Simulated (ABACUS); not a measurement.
Electronic-structure run, with input and output: Rb

Rb (Im-3m, 1 atom in the cell), computed with Kohn-Sham DFT of a periodic cell, r2SCAN, SG15 ONCV 1.2 PBE, no spin polarisation (ABACUS 3.10.1).

The structure derives from an entry of the Crystallography Open Database. It belongs to a series of runs on one base structure; here: bands on the converged density.

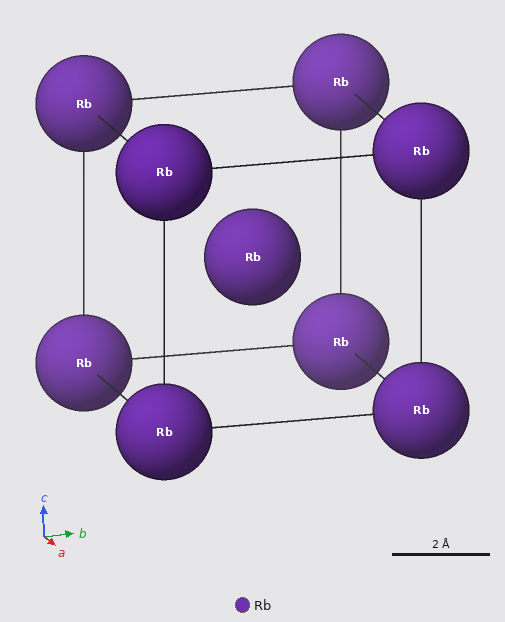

Fig. 1: The structure (spheres-only view of the cell 2 times as large as that of the calculation, set on its symmetry axes, seen slightly off an axis).

### Results in brief

- outcome: converged
- space group (tolerance 0.01 Å): Im-3m (229)
- electrons treated: 9
- Fermi energy of the self-consistent step: 2.452 eV
- hardware: 4 threads of Intel Xeon (Granite Rapids), 16 GiB of memory available, shared host
- wall time: 0.84 s (CPU time 2.9 s)
- peak memory: 0.44 GiB

### Notes

Points of doubt noted for this run: home made orbitals.

### The input
```
INPUT_PARAMETERS
suffix              Rb
calculation         nscf
basis_type          lcao
pseudo_dir          ./
orbital_dir         ./
symmetry            -1
dft_functional      MGGA_X_R2SCAN+MGGA_C_R2SCAN
ecutwfc             100.0
pseudo_rcut         10
nspin               1
nbands              14
ks_solver           genelpa
smearing_method     fd
smearing_sigma      0.00367493
scf_thr             1e-07
scf_nmax            100
mixing_type         broyden
mixing_beta         0.7
mixing_tau          1
init_chg            file
out_band            1
```

### File STRU
```
ATOMIC_SPECIES
Rb 85.4678 Rb_ONCV_PBE-1.2.upf

NUMERICAL_ORBITAL
Rb_confined-atom_10au_3s2p1d.orb

LATTICE_CONSTANT
1.8897261246

LATTICE_VECTORS
4.8540723900 0.0000000000 0.0000000000
-1.6180241296 4.5764633379 0.0000000000
-1.6180241296 -2.2882316682 3.9633335106

ATOMIC_POSITIONS
Direct

Rb
0.0
1
0.0000000000 0.0000000000 0.0000000000 1 1 1
```

### File KPT
```
K_POINTS
8
Line
0.00000000 0.00000000 0.00000000 10 // G
0.50000000 -0.50000000 0.50000000 10 // H
0.00000000 0.00000000 0.50000000 10 // N
0.00000000 0.00000000 0.00000000 10 // G
0.25000000 0.25000000 0.25000000 10 // P
0.50000000 -0.50000000 0.50000000 1 // H
0.25000000 0.25000000 0.25000000 10 // P
0.00000000 0.00000000 0.50000000 1 // N
```

Command:
```bash
OMP_NUM_THREADS=1 mpirun -np 4 abacus > log
```

### Log
```
ABACUS v3.10.1

               Atomic-orbital Based Ab-initio Computation at UStc

 ------------------------------------------------------------------------------------

 READING GENERAL INFORMATION
                           global_out_dir = OUT.Rb/
                           global_in_card = INPUT
                               pseudo_dir = ./
                              orbital_dir = ./
                                    DSIZE = 4
                                    GSIZE = 1

 READING UNITCELL INFORMATION
                                    ntype = 1
                  lattice constant (Bohr) = 1.88973
              lattice constant (Angstrom) = 1

 READING ATOM TYPE 1
                               atom label = Rb
                      L=0, number of zeta = 3
                      L=1, number of zeta = 2
                      L=2, number of zeta = 1
             number of atom for this type = 1

                        TOTAL ATOM NUMBER = 1
DIRECT COORDINATES
    atom                   x                   y                   z     mag                  vx                  vy                  vz
taud_Rb1            0.0000000000        0.0000000000        0.0000000000  0.0000        0.0000000000        0.0000000000        0.0000000000

                          Volume (Bohr^3) = 594.146
                             Volume (A^3) = 88.0433

 Lattice vectors: (Cartesian coordinate: in unit of a_0)
             +4.85407                  +0                  +0
             -1.61802            +4.57646                  +0
             -1.61802            -2.28823            +3.96333
 Reciprocal vectors: (Cartesian coordinate: in unit of 2 pi/a_0)
            +0.206013          +0.0728364           +0.126156
                   -0           +0.218509           +0.126156
                   +0                  -0           +0.252313
 The esolver type has been set to : ksdft_lcao

                PAO radial cut off (Bohr) = 10

 Read in pseudopotential file is Rb_ONCV_PBE-1.2.upf
                     pseudopotential type = NC
          exchange-correlation functional = PBE
                 nonlocal core correction = 0
                        valence electrons = 9
                                     lmax = 2
                           number of zeta = 0
                     number of projectors = 6
                           L of projector = 0
                           L of projector = 0
                           L of projector = 1
                           L of projector = 1
                           L of projector = 2
                           L of projector = 2
 XC functional updated to : MGGA_X_R2SCAN+MGGA_C_R2SCAN
          exchange-correlation functional = MGGA_X_R2SCAN+MGGA_C_R2SCAN
     initial pseudo atomic orbital number = 0

 SETUP THE ELECTRONS NUMBER
            electron number of element Rb = 9
      total electron number of element Rb = 9
            AUTOSET number of electrons:  = 9
                           occupied bands = 5
                                   NLOCAL = 14
                                   NBANDS = 14
                                   NBANDS = 14
                                   NLOCAL = 14

%%%%%%%%%%%%%%%%%%%%%%%%%%%%%%%%%%%%%%%%%%%%%%%%%%%%%%%%%%%%%%%%%%%%%%%%%%%%%%%%%%%%%%%%%%%%%%%%%%%%%%%%%%
 Warning: the number of valence electrons in pseudopotential > 1 for Rb: [Kr] 5s1
 Pseudopotentials with additional electrons can yield (more) accurate outcomes, but may be less efficient.
 If you're confident that your chosen pseudopotential is appropriate, you can safely ignore this warning.
%%%%%%%%%%%%%%%%%%%%%%%%%%%%%%%%%%%%%%%%%%%%%%%%%%%%%%%%%%%%%%%%%%%%%%%%%%%%%%%%%%%%%%%%%%%%%%%%%%%%%%%%%%

 SETUP THE PLANE WAVE BASIS
 energy cutoff for charge/potential (unit:Ry) = 400
            fft grid for charge/potential = [ 60, 60, 60 ]
                        fft grid division = [ 3, 3, 3 ]
        big fft grid for charge/potential = [ 20, 20, 20 ]
                                     nbxx = 2000
                                     nrxx = 54000

 SETUP PLANE WAVES FOR CHARGE/POTENTIAL
                    number of plane waves = 80341
                         number of sticks = 2527

 PARALLEL PW FOR CHARGE/POTENTIAL
     PROC   COLUMNS(POT)             PW
        1            632          20086
        2            632          20086
        3            631          20084
        4            632          20085
 --------------- sum -------------------
        4           2527          80341
                            number of |g| = 737
                                  max |g| = 36.0962
                                  min |g| = 0.0636618

----------- Double Check Mixing Parameters Begin ------------
mixing_type: broyden
mixing_beta: 0.7
mixing_gg0: 1
mixing_gg0_min: 0.1
mixing_ndim: 8
----------- Double Check Mixing Parameters End ------------

 SETUP K-POINTS
                                    nspin = 1
                                   nkstot = 62
K-POINTS DIRECT COORDINATES
 KPOINTS    DIRECT_X    DIRECT_Y    DIRECT_Z  WEIGHT
       1  0.00000000  0.00000000  0.00000000  1.0000
       2  0.05000000 -0.05000000  0.05000000  1.0000
       3  0.10000000 -0.10000000  0.10000000  1.0000
       4  0.15000000 -0.15000000  0.15000000  1.0000
       5  0.20000000 -0.20000000  0.20000000  1.0000
       6  0.25000000 -0.25000000  0.25000000  1.0000
       7  0.30000000 -0.30000000  0.30000000  1.0000
       8  0.35000000 -0.35000000  0.35000000  1.0000
       9  0.40000000 -0.40000000  0.40000000  1.0000
      10  0.45000000 -0.45000000  0.45000000  1.0000
      11  0.50000000 -0.50000000  0.50000000  1.0000
      12  0.45000000 -0.45000000  0.50000000  1.0000
      13  0.40000000 -0.40000000  0.50000000  1.0000
      14  0.35000000 -0.35000000  0.50000000  1.0000
      15  0.30000000 -0.30000000  0.50000000  1.0000
      16  0.25000000 -0.25000000  0.50000000  1.0000
      17  0.20000000 -0.20000000  0.50000000  1.0000
      18  0.15000000 -0.15000000  0.50000000  1.0000
      19  0.10000000 -0.10000000  0.50000000  1.0000
      20  0.05000000 -0.05000000  0.50000000  1.0000
      21  0.00000000  0.00000000  0.50000000  1.0000
      22  0.00000000  0.00000000  0.45000000  1.0000
      23  0.00000000  0.00000000  0.40000000  1.0000
      24  0.00000000  0.00000000  0.35000000  1.0000
      25  0.00000000  0.00000000  0.30000000  1.0000
      26  0.00000000  0.00000000  0.25000000  1.0000
      27  0.00000000  0.00000000  0.20000000  1.0000
      28  0.00000000  0.00000000  0.15000000  1.0000
      29  0.00000000  0.00000000  0.10000000  1.0000
      30  0.00000000  0.00000000  0.05000000  1.0000
[... 32 further k points ...]

           k-point number in this process = 62
       minimum distributed K point number = 62

[... K-POINTS CARTESIAN COORDINATES: 62 rows ...]

[... K-POINTS DIRECT COORDINATES: 62 rows ...]

 SETUP PLANE WAVES FOR WAVE FUNCTIONS
     energy cutoff for wavefunc (unit:Ry) = 100
              fft grid for wave functions = [ 60, 60, 60 ]
                    number of plane waves = 11993
                         number of sticks = 709

 PARALLEL PW FOR WAVE FUNCTIONS
     PROC   COLUMNS(POT)             PW
        1            178           3001
        2            177           2997
        3            177           2997
        4            177           2998
 --------------- sum -------------------
        4            709          11993

 SET NONLOCAL PSEUDOPOTENTIAL PROJECTORS
 max number of nonlocal projetors among all species is 6

 -------------------------------------------
 NONSELF-CONSISTENT
 -------------------------------------------

 SETUP SEARCHING RADIUS FOR PROGRAM TO SEARCH ADJACENT ATOMS
                  longest orb rcut (Bohr) = 10
   longest nonlocal projector rcut (Bohr) = 3.26
                     search radius (Bohr) = 26.5
              searching radius is (Bohr)) = 26.5
         searching radius unit is (Bohr)) = 1.89
                         PeriodicBoundary = 1
                        Radius(unit:lat0) = 14
                                   glayer = [ 5, 5, 5 ]
                             glayer_minus = [ 4, 4, 4 ]

Find the coordinate range of the input atom(unit:lat0).
                                  min_tau = [ -32.4, -27.5, -15.9 ]
                                  max_tau = [ 32.4, 27.5, 15.9 ]
                                BoxNumber = [ 9, 9, 9 ]

 SETUP EXTENDED REAL SPACE GRID FOR GRID INTEGRATION
                          real space grid = [ 60, 60, 60 ]
                 big cell numbers in grid = [ 20, 20, 20 ]
             meshcell numbers in big cell = [ 3, 3, 3 ]
                        extended fft grid = [ 27, 27, 27 ]
                dimension of extened grid = [ 75, 75, 75 ]
                            UnitCellTotal = 125
              Atom number in sub-FFT-grid = 1
    Local orbitals number in sub-FFT-grid = 14
                                ParaV.nnr = 3185
                                 init_chg = file
 try to read charge from file
 Read in the charge density: OUT.Rb//Rb-CHARGE-DENSITY.restart
 try to read kinetic energy density from file
 Read in the kinetic energy density: OUT.Rb//Rb-TAU-DENSITY.restart

 LCAO ALGORITHM --------------- ION=   1  ELEC=   1--------------------------------
[... levels at 62 k points of this process ...]

 Density error is 0.00000000000
----------------------------------------------------------
     Energy           Rydberg                 eV
----------------------------------------------------------
 E_KohnSham     -48.9656054347       -666.2112399318
 E_KS(sigma->0) -48.9654980601       -666.2097790260
 E_Harris       -48.9656054347       -666.2112399318
 E_band         -9.0792341767        -123.5293182799
 E_one_elec     -28.3766133374       -386.0836313320
 E_Hartree      14.6601548787        199.4616399133
 E_xc           -7.4184680211        -100.9334355183
 E_Ewald        -27.8304642057       -378.6528911831
 E_entropy(-TS) -0.0002147491        -0.0029218117
 E_descf        0.0000000000         0.0000000000
 E_exx          0.0000000000         0.0000000000
 E_Fermi        0.2043581133         2.7804347732
----------------------------------------------------------

 charge density convergence is achieved
 final etot is -666.21123993 eV
 EFERMI = 2.7804347732 eV

 STATE ENERGY(eV) AND OCCUPATIONS    NSPIN == 1
 1/62 kpoint (Cartesian) = 0.0000 0.0000 0.0000 (2507 pws)
       1       -28.1410      0.0322581
       2       -11.3705      0.0322581
       3       -11.3705      0.0322581
       4       -11.3705      0.0322581
       5     -0.0254191      0.0322581
       6        7.40624    2.13511e-42
       7        7.40624    2.13511e-42
       8        7.40624    2.13511e-42
       9        8.46749    1.29279e-51
      10        8.46749    1.29279e-51
      11        15.7959        0.00000
      12        17.6242        0.00000
      13        17.6242        0.00000
      14        17.6242        0.00000

 2/62 kpoint (Cartesian) = 0.010301 -0.0072836 0.012616 (2507 pws)
       1       -28.1408      0.0322581
       2       -11.3743      0.0322581
       3       -11.3723      0.0322581
       4       -11.3723      0.0322581
       5      0.0397625      0.0322581
       6        7.40971    1.99194e-42
       7        7.40971    1.99194e-42
       8        7.44466    9.90188e-43
       9        8.41464    3.71987e-51
      10        8.48980    8.27430e-52
      11        14.7140        0.00000
      12        17.5216        0.00000
      13        17.5216        0.00000
      14        18.7697        0.00000

 3/62 kpoint (Cartesian) = 0.020601 -0.014567 0.025231 (2522 pws)
       1       -28.1401      0.0322581
       2       -11.3848      0.0322581
       3       -11.3774      0.0322581
       4       -11.3774      0.0322581
       5       0.232988      0.0322581
       6        7.42598    1.43867e-42
       7        7.42598    1.43867e-42
       8        7.55719    1.04298e-43
       9        8.26248    7.80238e-50
      10        8.53640    3.25786e-52
      11        13.2915        0.00000
      12        17.2205        0.00000
      13        17.2205        0.00000
      14        20.3420        0.00000

 4/62 kpoint (Cartesian) = 0.030902 -0.021851 0.037847 (2514 pws)
       1       -28.1390      0.0322581
       2       -11.3994      0.0322581
       3       -11.3855      0.0322581
       4       -11.3855      0.0322581
       5       0.548332      0.0322581
       6        7.47069    5.88228e-43
       7        7.47069    5.88228e-43
       8        7.73559    2.94213e-45
       9        8.02897    8.32651e-48
      10        8.54510    2.73763e-52
      11        12.1796    7.39066e-84
      12        16.7405        0.00000
      13        16.7405        0.00000
      14        21.6156        0.00000

 5/62 kpoint (Cartesian) = 0.041203 -0.029135 0.050463 (2525 pws)
       1       -28.1377      0.0322581
       2       -11.4150      0.0322581
       3       -11.3959      0.0322581
       4       -11.3959      0.0322581
       5       0.979455      0.0322581
       6        7.56437    9.03431e-44
       7        7.56437    9.03431e-44
       8        7.74068    2.65774e-45
       9        7.96601    2.93303e-47
      10        8.43252    2.60182e-51
      11        11.4669    1.14641e-77
      12        16.1121        0.00000
      13        16.1121        0.00000
      14        22.4587        0.00000

 6/62 kpoint (Cartesian) = 0.051503 -0.036418 0.063078 (2525 pws)
       1       -28.1363      0.0322581
       2       -11.4286      0.0322581
       3       -11.4076      0.0322581
       4       -11.4076      0.0322581
       5        1.52530      0.0322581
       6        7.42868    1.36309e-42
       7        7.72622    3.54851e-45
       8        7.72622    3.54851e-45
       9        8.18047    4.02236e-49
      10        8.22903    1.52299e-49
      11        11.0784    2.71367e-74
      12        15.3740        0.00000
      13        15.3740        0.00000
      14        22.8870        0.00000

[... levels at 56 further k points ...]

 --------------------------------------------
 !FINAL_ETOT_IS -666.2112399318414 eV
 --------------------------------------------

 Output bands in file: OUT.Rb/BANDS_1.dat
```

### Standard output
```
ABACUS v3.10.1

               Atomic-orbital Based Ab-initio Computation at UStc

 dft_functional readin is: MGGA_X_R2SCAN+MGGA_C_R2SCAN
 dft_functional in pseudopot file is: PBE
 Please make sure this is what you need

%%%%%%%%%%%%%%%%%%%%%%%%%%%%%%%%%%%%%%%%%%%%%%%%%%%%%%%%%%%%%%%%%%%%%%%%%%%%%%%%%%%%%%%%%%%%%%%%%%%%%%%%%
 Warning: the number of valence electrons in pseudopotential > 1 for Rb: [Kr] 5s1
 Pseudopotentials with additional electrons can yield (more) accurate outcomes, but may be less efficient.
 If you're confident that your chosen pseudopotential is appropriate, you can safely ignore this warning.
%%%%%%%%%%%%%%%%%%%%%%%%%%%%%%%%%%%%%%%%%%%%%%%%%%%%%%%%%%%%%%%%%%%%%%%%%%%%%%%%%%%%%%%%%%%%%%%%%%%%%%%%%

 UNIFORM GRID DIM        : 60 * 60 * 60
 UNIFORM GRID DIM(BIG)   : 20 * 20 * 20
func,idMGGA_X_R2SCAN 497
func,idMGGA_C_R2SCAN 498
 ---------------------------------------------------------
 ---------------------------------------------------------
 SPIN    KPOINTS         PROCESSORS  THREADS     NBASE
 1       62              4           4           14
 ---------------------------------------------------------
 Use Systematically Improvable Atomic bases
 ---------------------------------------------------------
 ELEMENT ORBITALS        NBASE       NATOM       XC
 Rb      3s2p1d-10au     14          1
 ---------------------------------------------------------
 Initial plane wave basis and FFT box
 ---------------------------------------------------------
 -------------------------------------------
 NONSELF-CONSISTENT :
 -------------------------------------------
 START CHARGE      : file
 ITER       ETOT/eV          EDIFF/eV         DRHO         DKIN     TIME/s
 GE1     -6.66211240e+02   0.00000000e+00   0.0000e+00   0.0000e+00   0.36
```
